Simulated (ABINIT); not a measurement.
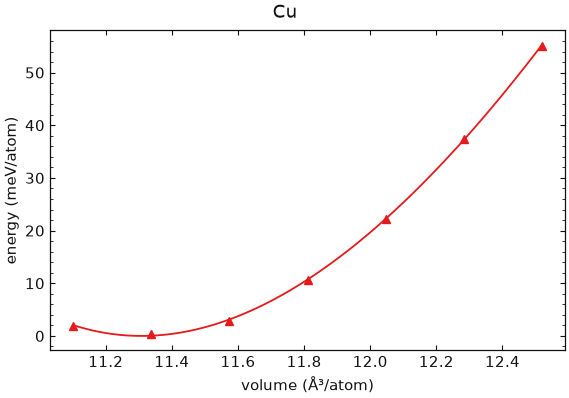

The plot gives the computed energy against volume for Cu, space group Fm-3m (No. 225).

Starting cell:
```yaml
crystal:
  lattice:
    - [0.00000, 1.80750, 1.80750]
    - [1.80750, 0.00000, 1.80750]
    - [1.80750, 1.80750, 0.00000]
  atoms:
    - { symbol: Cu, position: [0.00000, 0.00000, 0.00000] }
```

Method: plane-wave DFT, no spin polarisation; energies at scaled volumes of the given cell, shape and fractions fixed, counted from the fit's minimum, third-order Birch-Murnaghan fit (ABINIT 10.8.3). Level: PBE with D3(BJ).

```csv
setting,value
k mesh,13×13×13
occupations,Fermi–Dirac
smearing width,0.05 eV
potentials,JTH PAW PBE v2.0
wave cutoff,544.2 eV
program settings,ecut fine grid 1088.46 eV
```

Tabulate the plotted points.

```tsv
volume (Å³/atom)	energy (meV/atom)
11.10	1.92
11.34	0.39
11.57	2.91
11.81	10.64
12.05	22.17
12.28	37.48
12.52	55.12
```

Keep in mind: pressures at fixed basis lie under the slope of the energies; the cutoff is too low for a sound stress, which is left out.

Timing: the PBE+D3(BJ) equation of state behind this took 1.7 min of wall time on one thread of Arm Neoverse V1. Launch command: `abinit run.abi > log 2>&1`. The host was shared with other jobs, which can slow a run.
